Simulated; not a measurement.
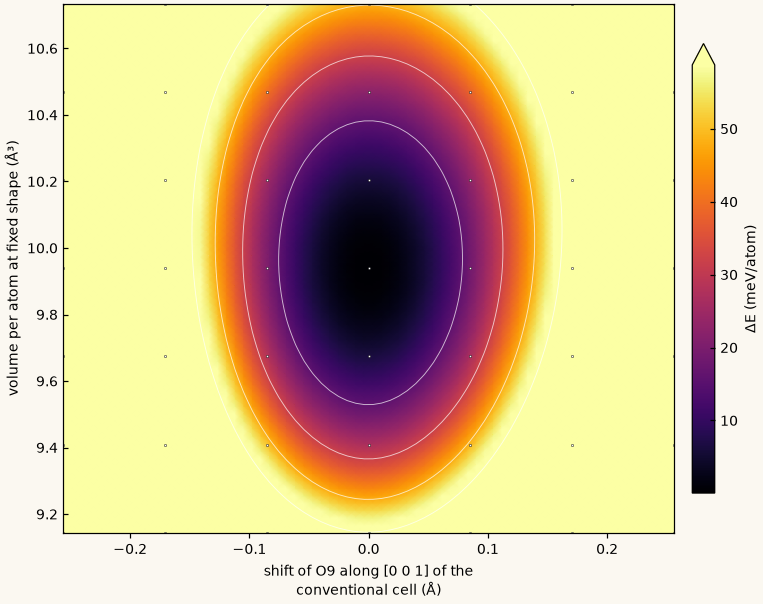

ZrO2 (Pnma, No. 62; 12 atoms in the cell). The energy is mapped over a free internal coordinate and the cell. The first coordinate is: shift of O9 along [0 0 1] of the conventional cell, Cartesian (0 0 1), its symmetry partners moved as symmetry demands (measured in the relaxed cell); the second: volume per atom at fixed shape. Nothing is relaxed (all other coordinates fixed). Grid: 7 × 7 points. Points are written as (first, second). All energies are given in meV/atom relative to the lowest grid point. Method: DFT PBEsol, scalar-relativistic, plane waves, PAW. Settings: cutoff 520 eV, k-mesh 4×8×4 in the order of the run's cell vectors, gaussian smearing 0.05 eV, no spin polarisation.

In the figure: a smooth colour map with a few white contour lines, dots at the grid points, one colour for all values above the top of the scale. Between grid points the surface is interpolated.

> Where is the minimum, and how stiff is the well along each coordinate?

The interpolated minimum is at the first coordinate ≈ 0.000 Å, volume per atom at fixed shape ≈ 9.939 Å³. The curvatures there are about 65 eV/Å² and 2.1 eV/(Å³)², with a cross term of about 0 eV/(Å·Å³) (per cell of 12 atoms). Round the minimum the two coordinates are nearly uncoupled.

PAW datasets: the set soft_1.

Timing: a run of the calculation behind this (12 atoms in its input) took 11 min of wall time on 4 threads of Arm Neoverse N1. The command was `dft run input.yaml --threads 4 --pin off --max-ram 8192MiB --backend cpu --events-out ev --progress --plain --runs-dir out`. The host was shared, so the time is rough. The program was a development build.
